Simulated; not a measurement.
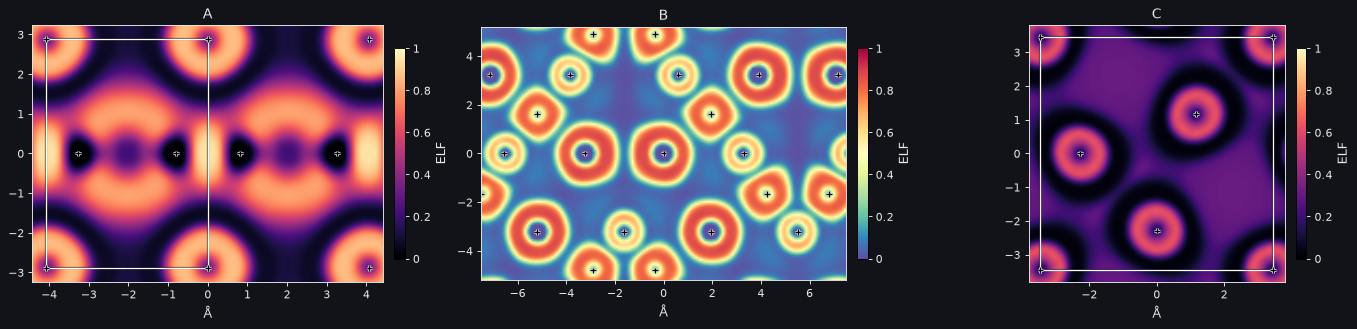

The electron localisation function of 3 systems, each on a plane through atoms (crosses mark nuclei in the plane).

These are results of an electronic-structure code, DFT PBEsol, scalar-relativistic, plane waves, PAW, not measurements.

System 1: YB6, the (101̄) plane of the conventional cell. Space group Pm-3m; computed without spin polarisation.

```xyz
7
Lattice="4.0754 0.0000 0.0000 0.0000 4.0754 0.0000 0.0000 0.0000 4.0754" Properties=species:S:1:pos:R:3 pbc="T T T"
Y     0.0000    0.0000    0.0000
B     0.8102    2.0377    2.0377
B     2.0377    0.8102    2.0377
B     3.2652    2.0377    2.0377
B     2.0377    3.2652    2.0377
B     2.0377    2.0377    0.8102
B     2.0377    2.0377    3.2652
```

System 2: BaTiO3 (interface cell), the (110) plane of the calculation cell. Computed pressure about −2 GPa in this cell; computed without spin polarisation.

```cif
data_structure
_symmetry_space_group_name_H-M 'P 1'
_symmetry_Int_Tables_number 1
_cell_length_a 5.6142
_cell_length_b 5.6142
_cell_length_c 14.3070
_cell_angle_alpha 90.000
_cell_angle_beta 90.000
_cell_angle_gamma 120.000
_cell_volume 390.54
loop_
_atom_site_label
_atom_site_type_symbol
_atom_site_fract_x
_atom_site_fract_y
_atom_site_fract_z
_atom_site_occupancy
Ba1 Ba 0.33333 0.66667 0.11359 1
Ba2 Ba 0.00000 0.00000 0.25000 1
Ba3 Ba 0.66667 0.33333 0.38641 1
Ti1 Ti 0.00000 0.00000 0.00000 1
Ti2 Ti 0.66667 0.33333 0.15612 1
Ti3 Ti 0.33333 0.66667 0.34388 1
O1 O 0.83866 0.16134 0.08915 1
O2 O 0.50000 0.50000 0.25000 1
O3 O 0.16134 0.83866 0.41085 1
O4 O 0.83866 0.67732 0.08915 1
O5 O 0.50000 0.00000 0.25000 1
O6 O 0.16134 0.32268 0.41085 1
O7 O 0.32268 0.16134 0.08915 1
O8 O 0.00000 0.50000 0.25000 1
O9 O 0.67732 0.83866 0.41085 1
Ba4 Ba 0.33333 0.66667 0.88641 1
Ba5 Ba 0.00000 0.00000 0.75000 1
Ba6 Ba 0.66667 0.33333 0.61359 1
Ti4 Ti 0.66667 0.33333 0.84388 1
Ti5 Ti 0.33333 0.66667 0.65612 1
O10 O 0.83866 0.16134 0.91085 1
O11 O 0.50000 0.50000 0.75000 1
O12 O 0.16134 0.83866 0.58915 1
O13 O 0.83866 0.67732 0.91085 1
O14 O 0.50000 0.00000 0.75000 1
O15 O 0.16134 0.32268 0.58915 1
O16 O 0.32268 0.16134 0.91085 1
O17 O 0.00000 0.50000 0.75000 1
O18 O 0.67732 0.83866 0.58915 1
Ti6 Ti 0.00000 0.00000 0.50000 1
```

System 3: Na2Au, the (001) plane of the conventional cell. Space group I4/mcm; changed on purpose from its base cell (volume × 0.88, shape and atoms relaxed); computed pressure about 4 GPa in this cell.

```cif
data_structure
_symmetry_space_group_name_H-M 'P 1'
_symmetry_Int_Tables_number 1
_cell_length_a 6.9035
_cell_length_b 6.9035
_cell_length_c 5.4434
_cell_angle_alpha 90.000
_cell_angle_beta 90.000
_cell_angle_gamma 90.000
_cell_volume 259.42
loop_
_atom_site_label
_atom_site_type_symbol
_atom_site_fract_x
_atom_site_fract_y
_atom_site_fract_z
_atom_site_occupancy
Na1 Na 0.66560 0.16560 0.00000 1
Na2 Na 0.16560 0.66560 0.50000 1
Na3 Na 0.33440 0.16560 0.50000 1
Na4 Na 0.83440 0.66560 0.00000 1
Na5 Na 0.33440 0.83440 0.00000 1
Na6 Na 0.83440 0.33440 0.50000 1
Na7 Na 0.16560 0.33440 0.00000 1
Na8 Na 0.66560 0.83440 0.50000 1
Au1 Au 0.00000 0.00000 0.75000 1
Au2 Au 0.50000 0.50000 0.25000 1
Au3 Au 0.00000 0.00000 0.25000 1
Au4 Au 0.50000 0.50000 0.75000 1
```

### Match each panel to its system.

Panel A is system 1, YB6: the plane holds Y and B. B–B (1.62 Å): the ELF peaks at about 0.95 between the atoms. Panel B is system 2, BaTiO3: the plane holds Ba, Ti and O. Ti–O (1.93 Å): the ELF peaks at about 0.80 in the valence shell of O, 0.6 Å from its nucleus, and is about 0.20 at the midpoint; no localised pair shows between them. Panel C is system 3, Na2Au: the plane holds Na.

Wall-clock times: PBEsol single point (7 atoms), 21 s on 2 threads of Intel Xeon 6975P-C (Granite Rapids); PBEsol fixed-volume relaxation (6 atoms), 69 s on one thread of Arm Neoverse V1; PBEsol cell relaxation (30 atoms), 84 s on 4 threads of AMD EPYC 9R45 (Zen 5). Launch command of the longest: `dft run input.yaml --threads 4 --pin off --max-ram 11264MiB --backend cpu --events-out ev --progress --plain --runs-dir out`. This isn't a like-for-like benchmark. The hosts were shared with other jobs. The program was a development build.
